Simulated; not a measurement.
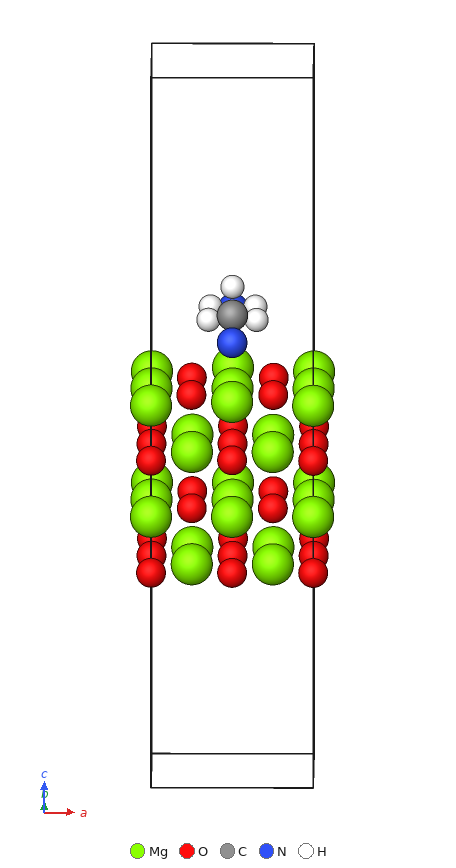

Shown here is a spheres-only view of the crystal, taken from the side at a slight tilt. The wireframe shows the simulation cell.

Mg$_{16}$H$_{5}$CNO$_{16}$, a = 5.95 Å, b = 5.95 Å, c = 26.66 Å, α = 90.00°, β = 90.00°, γ = 90.00°.

Method: DFT PBE+D3(BJ), scalar-relativistic, plane waves, PAW; plane waves up to 420 eV, k-points on a 3×3×1 grid, Gaussian smearing of 0.05 eV, no spin polarisation.

> Predict the gap.

A semiconductor at this level, with a gap of 2.88 eV on the k-mesh (the true edges may lie between mesh points, so the gap can be somewhat smaller).

The starting point was a structure based on an entry of the Crystallography Open Database, from which, or from its relaxed cell, a slab was cut and an adsorbate added. The atoms were relaxed in a fixed cell with the program, DFT PBE+D3(BJ), scalar-relativistic, plane waves, PAW, but for 16 held in place.

The PBE+D3(BJ) relaxation behind this (39 atoms in its input) took 11 min (wall time) on 4 threads of Arm Neoverse V2, with a peak memory of 3.3 GiB. The host was shared with other jobs. The program was a development build.
